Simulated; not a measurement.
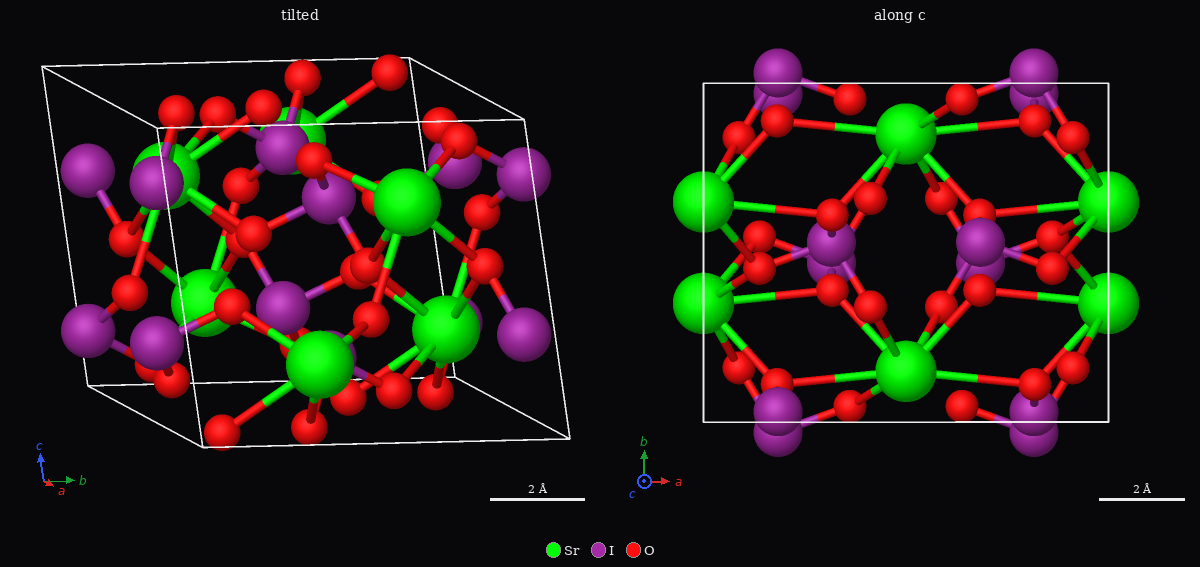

An orthographic ball-and-stick view of the structure, slightly off an axis and along the c axis. Lines trace the edges of the conventional unit cell.

State composition, symmetry and coordination.

Chemical formula SrI₂O₆. It belongs to space group C2/c (No. 15) and has a base-centred monoclinic lattice. The cell holds 36 atoms (4 Sr, 8 I, 24 O), Z = 4. Counting atoms within bonding range gives coordination numbers of Sr 10, I 3 and O 2 to 3 (mean 2.7).

The cell started as a structure listed in the Materials Project. Earlier steps of the study may have refined or changed the cell and positions. The program was used for an electronic-structure calculation on it.

The PBE0 single point behind this (18 atoms in its input) needed 56 s of wall time on one NVIDIA H100 GPU, with 4 threads of AMD EPYC 7R13 (Zen 3). The host was shared, so the time is rough. The program was a development build.
